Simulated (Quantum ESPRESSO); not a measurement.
Single-point calculation of Rh

The run: single-point calculation of Rh (Fm-3m, 1 atom in the cell). Method and program: Kohn-Sham DFT of a periodic cell, r2SCAN, SG15 PBE 1.2, no spin polarisation (Quantum ESPRESSO 7.5).

The structure derives from an entry of the Crystallography Open Database. The volume is scaled by 0.94.

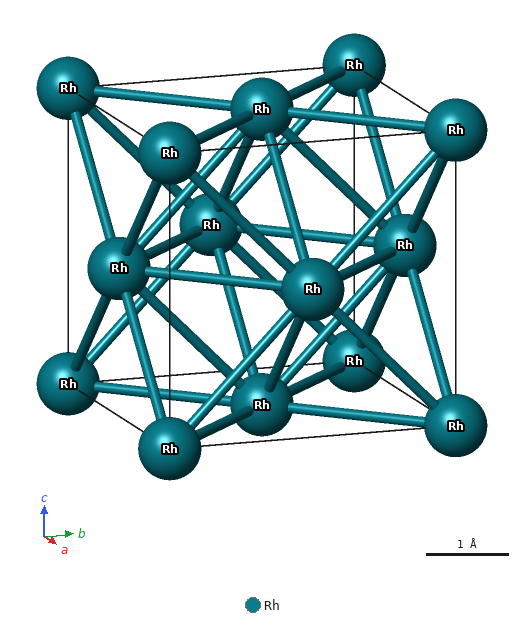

**Figure 1.** The structure as given in the input (ball-and-stick view of the cell 4 times as large as that of the calculation, set on its symmetry axes, seen slightly off an axis). Near neighbours in the crystal (not all of them lie inside the picture): Rh has 12 Rh at 2.63 Å.

## Summary

- outcome: converged
- space group (tolerance 0.01 Å): Fm-3m (225)
- electrons treated: 17
- free energy: −2953.5737 eV
- Fermi energy: 25.056 eV
- gap on the k-point mesh: none (metallic)
- pressure: 19.58 GPa
- largest force (length of the vector): under 0.001 eV/Å
- hardware: 2 threads of Arm Neoverse V1, 24 GiB of memory available, shared host
- wall time: 96 s (CPU time 3.2 min)
- peak memory: 0.18 GiB

## Remarks

Further notes kept with the run: potentials made for another functional. Points of doubt noted for this run: coarse mesh; potentials made for another functional. The cell is under a pressure of 19.6 GPa at this level, so it is not at its volume of zero pressure.

## The input
```
&CONTROL
  calculation = 'scf'
  prefix = 'pwscf'
  outdir = './tmp'
  pseudo_dir = './pseudo'
  tprnfor = .true.
  tstress = .true.
  disk_io = 'nowf'
/
&SYSTEM
  ibrav = 0
  nat = 1
  ntyp = 1
  ecutwfc = 70
  nbnd = 15
  input_dft = 'r2scan'
  occupations = 'smearing'
  smearing = 'fd'
  degauss = 0.00367493
  nosym = .true.
  nr1 = 32
  nr2 = 32
  nr3 = 32
/
&ELECTRONS
  conv_thr = 1d-08
  electron_maxstep = 120
  mixing_beta = 0.5
/
ATOMIC_SPECIES
Rh   102.9055 Rh_ONCV_PBE-1.2.upf
CELL_PARAMETERS angstrom
   0.0000000000    1.8591074964    1.8591074964
   1.8591074964    0.0000000000    1.8591074964
   1.8591074964    1.8591074964    0.0000000000
ATOMIC_POSITIONS crystal
Rh     0.0000000000    0.0000000000    0.0000000000
K_POINTS automatic
9 9 9 0 0 0
```

Run as:
```bash
OMP_NUM_THREADS=1 mpirun -n 2 pw.x -nk 2 -in pw.in > pw.out
```

## The program's output
```
This program is part of the open-source Quantum ESPRESSO suite
     for quantum simulation of materials; please cite
         "P. Giannozzi et al., J. Phys.:Condens. Matter 21 395502 (2009);
         "P. Giannozzi et al., J. Phys.:Condens. Matter 29 465901 (2017);
         "P. Giannozzi et al., J. Chem. Phys. 152 154105 (2020);
          URL
     in publications or presentations arising from this work. More details at

     IMPORTANT: XC functional enforced from input :
     Exchange-correlation= R2SCAN
                           (   0   0   0   0   0 497 498)
     Any further DFT definition will be discarded
     Please, verify this is what you really want

     K-points division:     npool     =       2
     Subspace diagonalization in iterative solution of the eigenvalue problem:
     a serial algorithm will be used

     G-vector sticks info
     --------------------
     sticks:   dense  smooth     PW     G-vecs:    dense   smooth      PW
     Sum         475     475    163                 6855     6855    1363

     Using Slab Decomposition

     bravais-lattice index     =            0
     lattice parameter (alat)  =       4.9684  a.u.
     unit-cell volume          =      86.7242 (a.u.)^3
     number of atoms/cell      =            1
     number of atomic types    =            1
     number of electrons       =        17.00
     number of Kohn-Sham states=           15
     kinetic-energy cutoff     =      70.0000  Ry
     charge density cutoff     =     280.0000  Ry
     scf convergence threshold =      1.0E-08
     mixing beta               =       0.5000
     number of iterations used =            8  plain     mixing
     Exchange-correlation= R2SCAN
                           (   0   0   0   0   0 497 498)

     celldm(1)=   4.968421  celldm(2)=   0.000000  celldm(3)=   0.000000
     celldm(4)=   0.000000  celldm(5)=   0.000000  celldm(6)=   0.000000

     crystal axes: (cart. coord. in units of alat)
               a(1) = (   0.000000   0.707107   0.707107 )
               a(2) = (   0.707107   0.000000   0.707107 )
               a(3) = (   0.707107   0.707107   0.000000 )

     reciprocal axes: (cart. coord. in units 2 pi/alat)
               b(1) = ( -0.707107  0.707107  0.707107 )
               b(2) = (  0.707107 -0.707107  0.707107 )
               b(3) = (  0.707107  0.707107 -0.707107 )

     PseudoPot. # 1 for Rh read from file:
     Rh_ONCV_PBE-1.2.upf
     Pseudo is Norm-conserving, Zval = 17.0
     Generated using ONCVPSP code by D. R. Hamann
     Using radial grid of  602 points,  6 beta functions with:
                l(1) =   0
                l(2) =   0
                l(3) =   1
                l(4) =   1
                l(5) =   2
                l(6) =   2

     atomic species   valence    mass     pseudopotential
     Rh               17.00   102.90550     Rh( 1.00)

     No symmetry found

   Cartesian axes

     site n.     atom                  positions (alat units)
         1        Rh     tau(   1) = (   0.0000000   0.0000000   0.0000000  )

     number of k points=   365  Fermi-Dirac smearing, width (Ry)=  0.0037

     Number of k-points >= 100: set verbosity='high' to print them.

     Dense  grid:     6855 G-vectors     FFT dimensions: (  32,  32,  32)

     WARNING: libxc functional with ID  497 depends
      on external parameters: check the user_guide of
      QE if you need to modify them or to check their
      default values.

     WARNING: libxc functional with ID  498 depends
      on external parameters: check the user_guide of
      QE if you need to modify them or to check their
      default values.

     Initial potential from superposition of free atoms

     starting charge      16.9481, renormalised to      17.0000
     Starting wfcs are random

     Self-consistent Calculation

     iteration #  1     ecut=    70.00 Ry     beta= 0.50
     Davidson diagonalization with overlap
     ethr =  1.00E-02,  avg # of iterations =  7.4

     total energy              =    -217.04145589 Ry
     estimated scf accuracy    <      10.62754131 Ry

     iteration #  2     ecut=    70.00 Ry     beta= 0.50
     Davidson diagonalization with overlap
     ethr =  1.00E-02,  avg # of iterations =  1.0

     total energy              =    -217.08240343 Ry
     estimated scf accuracy    <       2.40148696 Ry

     iteration #  3     ecut=    70.00 Ry     beta= 0.50
     Davidson diagonalization with overlap
     ethr =  1.00E-02,  avg # of iterations =  1.0

     total energy              =    -217.08359559 Ry
     estimated scf accuracy    <       0.01429030 Ry

     iteration #  4     ecut=    70.00 Ry     beta= 0.50
     Davidson diagonalization with overlap
     ethr =  8.41E-05,  avg # of iterations =  1.8

     total energy              =    -217.08365872 Ry
     estimated scf accuracy    <       0.00015045 Ry

     iteration #  5     ecut=    70.00 Ry     beta= 0.50
     Davidson diagonalization with overlap
     ethr =  8.85E-07,  avg # of iterations =  3.7

     total energy              =    -217.08366266 Ry
     estimated scf accuracy    <       0.00000417 Ry

     iteration #  6     ecut=    70.00 Ry     beta= 0.50
     Davidson diagonalization with overlap
     ethr =  2.46E-08,  avg # of iterations =  1.9

     total energy              =    -217.08366295 Ry
     estimated scf accuracy    <       0.00000056 Ry

     iteration #  7     ecut=    70.00 Ry     beta= 0.50
     Davidson diagonalization with overlap
     ethr =  3.31E-09,  avg # of iterations =  1.0

     total energy              =    -217.08366297 Ry
     estimated scf accuracy    <       0.00000007 Ry

     iteration #  8     ecut=    70.00 Ry     beta= 0.50
     Davidson diagonalization with overlap
     ethr =  4.31E-10,  avg # of iterations =  1.0

     End of self-consistent calculation

     Number of k-points >= 100: set verbosity='high' to print the bands.

     the Fermi energy is    25.0561 ev

!    total energy              =    -217.08366297 Ry
     estimated scf accuracy    <          4.7E-09 Ry
     smearing contrib. (-TS)   =      -0.00067647 Ry
     internal energy E=F+TS    =    -217.08298650 Ry

     The total energy is F=E-TS. E is the sum of the following terms:
     one-electron contribution =     -38.78557044 Ry
     hartree contribution      =      32.33692180 Ry
     xc contribution           =     -22.05645599 Ry
     ewald contribution        =    -188.57788186 Ry

     convergence has been achieved in   8 iterations

     Forces acting on atoms (cartesian axes, Ry/au):

     atom    1 type  1   force =     0.00000000    0.00000000    0.00000000

     Total force =     0.000000     Total SCF correction =     0.000008

     Computing stress (Cartesian axis) and pressure

          total   stress  (Ry/bohr**3)                   (kbar)     P=      195.78
   0.00133087  -0.00000000   0.00000000          195.78       -0.00        0.00
  -0.00000000   0.00133089   0.00000001           -0.00      195.78        0.00
   0.00000000   0.00000001   0.00133089            0.00        0.00      195.78

=------------------------------------------------------------------------------=
   JOB DONE.
=------------------------------------------------------------------------------=
```

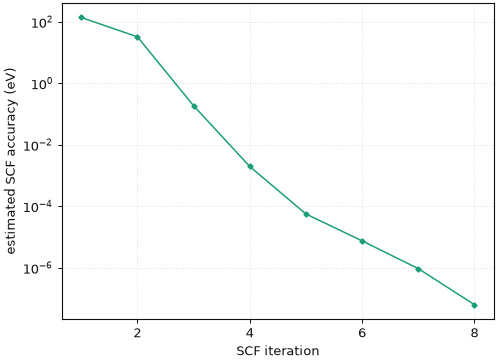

**Figure 2.** Convergence of the self-consistent field: estimated SCF accuracy against the iteration. The field takes 8 iterations in all.
